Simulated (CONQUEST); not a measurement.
**Single-point calculation, with input and output: SnO2**

The run: single-point calculation of SnO2 (6 atoms in the cell). Method and program: Kohn-Sham DFT of a periodic cell, PBE, PseudoDojo NC PBE, no spin polarisation (CONQUEST 1.3).

The structure derives from an entry of the Crystallography Open Database.

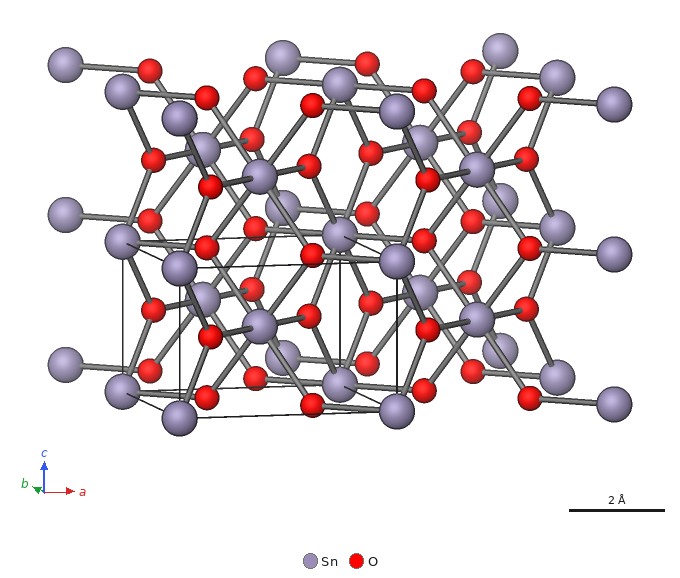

The structure as given in the input (ball-and-stick view of the cell of the calculation, set on other vectors, repeated 2 × 2 × 2, seen slightly off an axis). Near neighbours in the crystal (not all of them lie inside the picture): Sn has 6 O at 2.05 to 2.06 Å; O has 3 Sn at 2.05 to 2.06 Å.

### Results in brief

```json
{"quantity": "outcome", "value": "converged"}
{"quantity": "space group (tolerance 0.01 Å)", "value": "P4₂/mnm (136)"}
{"quantity": "electrons treated", "value": "52"}
{"quantity": "free energy", "value": "−6085.8493 eV"}
{"quantity": "Fermi energy", "value": "−6.166 eV"}
{"quantity": "gap on the k-point mesh", "value": "0.93 eV"}
{"quantity": "pressure", "value": "21.67 GPa"}
{"quantity": "largest force (length of the vector)", "value": "0.358 eV/Å"}
{"quantity": "hardware", "value": "1 thread of AMD EPYC (Zen 5), 16 GiB of memory available, shared host"}
{"quantity": "wall time", "value": "57 s"}
{"quantity": "peak memory", "value": "0.82 GiB"}
```

### Remarks

Points of doubt noted for this run: small atomic basis. The cell is under a pressure of 22 GPa at this level, so it is not at its volume of zero pressure.

### The input
```
IO.Title SnO2
IO.Coordinates coords.dat
IO.FractionalAtomicCoords T
IO.Iprint 2
IO.Iprint_init 1
General.NumberOfSpecies 2
General.PseudopotentialType hamann
AtomMove.TypeOfRun static
AtomMove.FullStress T
Grid.GridCutoff 150
DM.SolutionMethod diagon
Diag.MPMesh T
Diag.GammaCentred T
Diag.MPMeshX 8
Diag.MPMeshY 6
Diag.MPMeshZ 6
Diag.kT 0.00183747
minE.SCTolerance 1e-6
SC.MaxIters 100
IO.AtomChargeOutput T
%block ChemicalSpeciesLabel
1 118.710 Sn
2 16.000 O
%endblock
```

Command:
```bash
Conquest
```

### What the program printed
```
Simulation cell dimensions:     6.0216 a0 x     8.9535 a0 x     8.9535 a0

      Atomic coordinates (a0)
         Atom         X         Y         Z  Species
            1    3.0108    4.4768    4.4768        1
            2    0.0000    0.0000    0.0000        1
            3    3.0108    1.7271    1.7271        2
            4    0.0000    6.2039    2.7496        2
            5    3.0108    7.2264    7.2264        2
            6    0.0000    2.7496    6.2039        2

         Monkhorst-Pack mesh:   8 x   6 x   6 gamma-centred
        This calculation includes non-local pseudopotentials,
         with a maximum core radius of      7.58370955

    Job title: SnO2
    Job to be run: static calculation

    Ground state search:
      Support functions represented with PAO basis
      1:1 PAO to SF mapping
      Non-spin-polarised electrons
      Solving for the K matrix using diagonalisation
      Using Fermi-Dirac smearing

    Integration grid size:     36 x   60 x   60

    Integration grid spacing:  0.167 a0 x 0.149 a0 x 0.149 a0

    Number of species:  2
    --------------------------------------------------------
    |   #  mass (au)  Charge (e)  SF Rad (a0)  NSF  Label  |
    --------------------------------------------------------
    |   1    118.710      14.000        7.862   14  Sn     |
    |   2     16.000       6.000        5.185    9  O      |
    --------------------------------------------------------
          SCF tolerance:                 0.00000100
          SCF iterations:               100

    The functional used will be GGA PBE96

           radial cut-off to be used is taken to be max PAO cut-off radius for this species:    7.583710

           greatest ang. mom. for making density from PAOs:  2

           radial cut-off to be used is taken to be max PAO cut-off radius for this species:    4.914330

           greatest ang. mom. for making density from PAOs:  2
    Minimum blocs/proc is     2025. Maximum blocs/proc is     2025
    set_atom_dens: In set_atomic_density, electrons :      52.000000000000
 matrix_size & matrix_size_padH =           64          64

    Screened ion int: energy:    -170.135814949550 Ha

    new_SC_potl: Starting.  Tolerance:  0.10000E-05

    PulayMixSC: Starting Pulay mixing, A_up =  0.500 A_dn =  0.500
    PulayMixSC: Spin non-polarised calculation.
          Harris-Foulkes Energy            :      -223.894679688552287 Ha
          (TS=0 as O(N) or entropic contribution is negligible)
          DFT Total Energy                 :      -223.311871933192009 Ha
          Total number of electrons        :        51.999999999999638
    PulayMixSC: Pulay iteration     1 residual:              0.72889E-02
          Harris-Foulkes Energy            :      -223.669527158867481 Ha
          GroundState Energy (E-(1/2)TS)   :      -223.669527387717750 Ha
          Free Energy (E-TS)               :      -223.669527616568047 Ha
          DFT Total Energy                 :      -223.625324224552031 Ha
          Total number of electrons        :        52.000004266686332
    PulayMixSC: Pulay iteration     2 residual:              0.28858E-02
          Harris-Foulkes Energy            :      -223.651901973659392 Ha
          GroundState Energy (E-(1/2)TS)   :      -223.651901980015509 Ha
          Free Energy (E-TS)               :      -223.651901986371598 Ha
          DFT Total Energy                 :      -223.650727226705015 Ha
          Total number of electrons        :        52.000005936539004
    PulayMixSC: Pulay iteration     3 residual:              0.90082E-03
          Harris-Foulkes Energy            :      -223.650861848216323 Ha
          GroundState Energy (E-(1/2)TS)   :      -223.650861863668382 Ha
          Free Energy (E-TS)               :      -223.650861879120441 Ha
          DFT Total Energy                 :      -223.650812055226965 Ha
          Total number of electrons        :        52.000007102908214
    PulayMixSC: Pulay iteration     4 residual:              0.68800E-04
          Harris-Foulkes Energy            :      -223.650838088314458 Ha
          GroundState Energy (E-(1/2)TS)   :      -223.650838100104835 Ha
          Free Energy (E-TS)               :      -223.650838111895212 Ha
          DFT Total Energy                 :      -223.650831049122900 Ha
          Total number of electrons        :        52.000007301500133
    PulayMixSC: Pulay iteration     5 residual:              0.27566E-04
          Harris-Foulkes Energy            :      -223.650835423515645 Ha
          GroundState Energy (E-(1/2)TS)   :      -223.650835436117859 Ha
          Free Energy (E-TS)               :      -223.650835448720102 Ha
          DFT Total Energy                 :      -223.650835187720901 Ha
          Total number of electrons        :        52.000007250321183
    PulayMixSC: Pulay iteration     6 residual:              0.52684E-05
          Harris-Foulkes Energy            :      -223.650835321623646 Ha
          GroundState Energy (E-(1/2)TS)   :      -223.650835334089351 Ha
          Free Energy (E-TS)               :      -223.650835346555056 Ha
          DFT Total Energy                 :      -223.650835321232222 Ha
          Total number of electrons        :        52.000007228462955
    PulayMixSC: Pulay iteration     7 residual:              0.36931E-06
    PulayMixSC: Reached SCF tolerance of  0.36931E-06 after      7 iterations
      | Number of electrons      =        52.000007
      |* band energy as 2Tr[K.H] =       -36.089334021532594 Ha
      |  screened ion-ion energy =      -170.135814949550110 Ha
      |  Ha correction           =        -0.549327269634281 Ha
      |  XC correction           =       -16.876343189398558 Ha
      | GS Energy as E-(1/2)TS   =      -223.650835334089351 Ha
      | Free Energy as E-TS      =      -223.650835346555056 Ha
      |* Harris-Foulkes energy   =      -223.650835321623646 Ha
      |* DFT total energy        =      -223.650835321232222 Ha
      |  estimated accuracy      =        -0.000000000391424 Ha

    force: Forces on atoms (Ha/a0)
    force:  Atom   X              Y              Z
    force:     1  -0.0000000000  -0.0000000000   0.0000000000
    force:     2   0.0000000000   0.0000000000   0.0000000000
    force:     3  -0.0000000000   0.0049256495   0.0049256495
    force:     4   0.0000000000   0.0049256495  -0.0049256495
    force:     5  -0.0000000000  -0.0049256495  -0.0049256495
    force:     6   0.0000000000  -0.0049256495   0.0049256495

    force: Maximum force :        0.00492565(Ha/a0) on atom         3 in z direction
    force: Force Residual:        0.00568765 Ha/a0
    force: Total stress:        -27.13811546     0.00000000     0.00000000 GPa
                             0.00000000   -18.93298102     0.00000000
                             0.00000000     0.00000000   -18.93298102
    force: Average pressure:     21.66802584 GPa

    force: Finished force
    get_E_and_F: Change in energy during last step of electronic optimisation:  0.10189E-06

    BIBLIOGRAPHY: Please consider citing the following references in the conquest.bib file

    CONQUEST:         Bowler2002pt, Miyazaki2004, Nakata2020
    Basis:            Bowler2019
    DM:               Bowler:2006xr
    Pseudopotentials: Hamann2013, Bowler2019
    XC functional:    Perdew1996
```

### File coords.dat
```
    6.0216122961     0.0000000000     0.0000000000
    0.0000000000     8.9535223785     0.0000000000
    0.0000000000     0.0000000000     8.9535223785
6
  0.5000000000   0.5000000000   0.5000000000 1 T T T
  0.0000000000   0.0000000000   0.0000000000 1 T T T
  0.5000000000   0.1929000000   0.1929000000 2 T T T
  0.0000000000   0.6929000000   0.3071000000 2 T T T
  0.5000000000   0.8071000000   0.8071000000 2 T T T
  0.0000000000   0.3071000000   0.6929000000 2 T T T
```

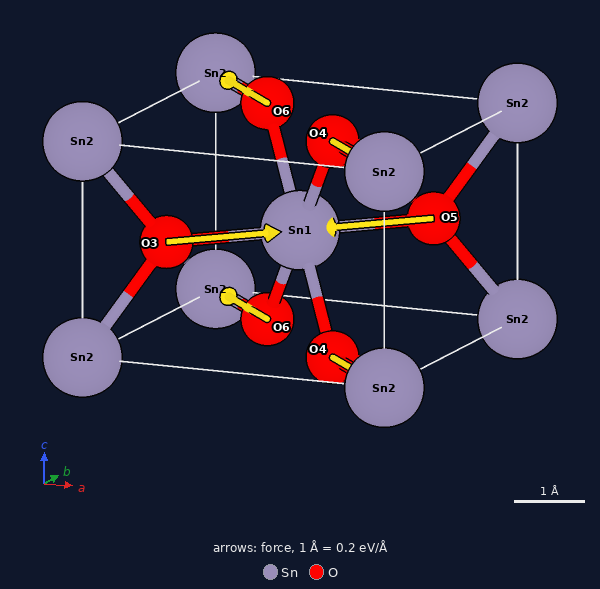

Forces on the atoms as yellow arrows (ball-and-stick view of the cell of the calculation, set on other vectors, seen slightly off an axis; atoms are numbered from 1 in the order of the input). The largest act on all 4 O atoms (0.36 eV/Å). The geometry is not a stationary point of this energy.

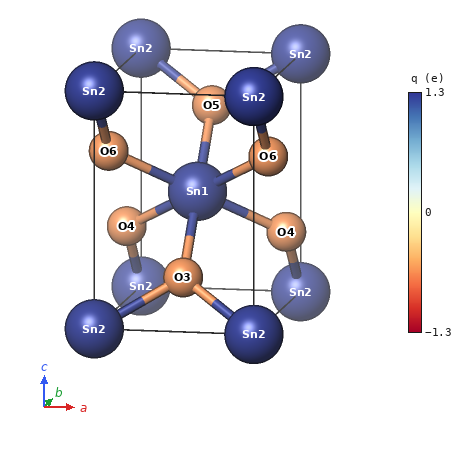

Mulliken charges, as the colour of each atom (ball-and-stick view of the cell of the calculation, seen slightly off an axis; atoms are numbered from 1 in the order of the input). By element: Sn +1.26 and O −0.63 e.
